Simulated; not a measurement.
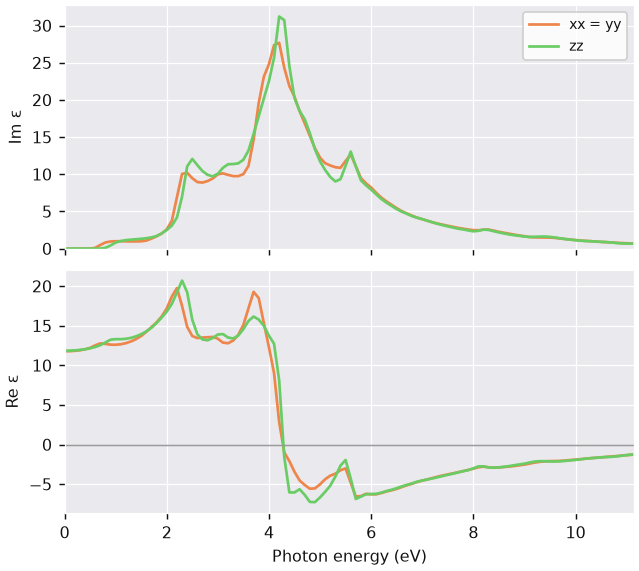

Imaginary and real parts of the dielectric function from interband transitions, 12×12×12 mesh, 0.1 eV broadening.

Input of the run:

```
crystal:
  lattice:
    - [1.9994712487, 1.1543952636, 6.5614338304]
    - [-1.9994712487, 1.1543952636, 6.5614338304]
    - [0.0, -2.3087905275, 6.5614338303]
  atoms:
    - { symbol: In, position: [0.5007169909, 0.5007169909, 0.5007169909] }
    - { symbol: Ga, position: [5.79411e-05, 5.79411e-05, 5.79411e-05] }
    - { symbol: P, position: [0.119364099, 0.119364099, 0.119364099] }
    - { symbol: P, position: [0.6298599689, 0.6298599689, 0.6298599689] }
basis:
  ecutwfc: 420
kpoints:
  mp_grid: { grid: [12, 12, 12] }
hamiltonian:
  xc: pbesol
scf:
  occupations: { method: gaussian, width: 0.01 }
  n_extra_bands: 16
output:
  eigenvalues: true
  optics: { e_range: [0, 14], sigma: 0.1, nscf_kmesh: { grid: [12, 12, 12] } }
checkpoint:
  read: start.run
  write: ck
  compress: false
  write_wavefunctions: false
  write_every: 100000
```

Run as:
```bash
dft run input.yaml --threads 2 --pin off --max-ram 6144MiB --backend cpu --events-out ev --progress --plain --runs-dir out
```

### Where does absorption set in?

The smallest direct gap is 0.66 eV; Im ε reaches a twentieth of its peak at about 1.8 eV, so absorption builds up slowly above the gap.

### Does it absorb visible light at this level?

It absorbs visible light at this level: direct transitions start below the visible range, in the infrared (semilocal gaps are too small, so the true onset lies higher).

### What does the number of distinct curves say about the crystal?

Two diagonal components agree and the third differs: the response is uniaxial.

Independent particles: no excitons or local fields. Re ε holds only the bands summed; completed, the static electronic values are 11.90 and 11.97.

Time and hardware: the PBEsol single point behind this (4 atoms in its input) took 3.7 min of wall time on 2 threads of Intel Xeon Platinum 8175M (Skylake/Cascade Lake), with a peak memory of 1.8 GiB. The host was shared, so the time is rough. The program was a development build.
